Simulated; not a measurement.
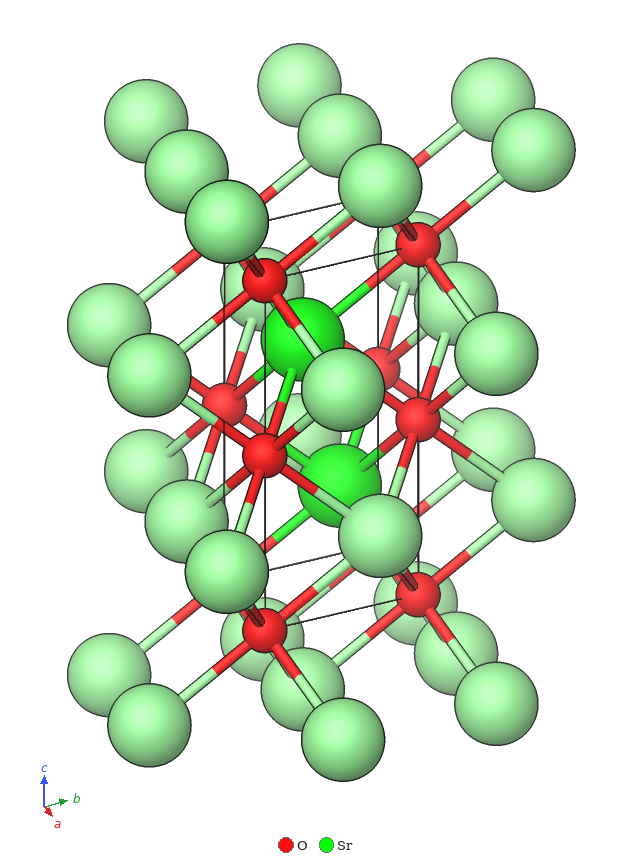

Shown here is a ball-and-stick view of the crystal, taken slightly off an axis. The lines enclose the unit cell; boundary atoms appear with their images. Neighbours across the faces are drawn wherever a bond reaches them, in fainter colours.

SrO, a = 3.548 Å, b = 3.622 Å, c = 6.208 Å, α = 90.00°, β = 90.00°, γ = 122.07°. Strictly the space group is P2_1/m (No. 11, within 0.01 Å). It is a distorted form of a primitive hexagonal structure, space group P6_3/mmc (No. 194) within 0.45 Å: anti-NiAs type. The starting point was a structure listed in the Materials Project. The cell was then strained or its atoms displaced on purpose. The program was used for an electronic-structure calculation on it.

This one geometry was computed with an electronic-structure code (DFT, plane waves, PAW) at three levels of theory: HSE06, r2SCAN and PBE. It was relaxed with r2SCAN and then strained.

**Which level gives the highest pressure at this volume, and what does that say about its equilibrium volume?**

Highest: PBE (1.9 GPa), which points to the largest equilibrium volume. Lowest, with the smallest volume: HSE06 (-0.3 GPa) and r2SCAN (0.1 GPa). Levels within 0.5 GPa of each other can't be told apart.

**How does the band gap change with the level of theory?**

PBE: a gap of 3.08 eV, indirect; r2SCAN: a gap of 3.52 eV, indirect; HSE06: a gap of 4.53 eV, indirect, though the smallest direct gap is only 7 meV larger.

**Collect the results in a table.**

| level | cutoff (eV) | k-mesh of the run's cell | gap (eV) | pressure (GPa) |
| --- | --- | --- | --- | --- |
| HSE06 | 420 | 6×6×4 | 4.53 | -0.3 |
| r2SCAN | 500 | 12×12×4 | 3.52 | 0.1 |
| PBE | 420 | 12×12×4 | 3.08 | 1.9 |

Gaps are taken on the k-mesh, the band path or extra points of each run.

Wall-clock times with 4 atoms in the input: PBE single point, 11 s; r2SCAN single point, 25 s; HSE06 single point, 1.7 min. They ran on 4 threads of Arm Neoverse N1. Launch command: `dft run input.yaml --threads 4 --pin off --max-ram 3686MiB --backend cpu --events-out ev --progress --plain --runs-dir out`. Each time covers all that its run computed. The hosts were shared, so the times are rough. The program was a development build.
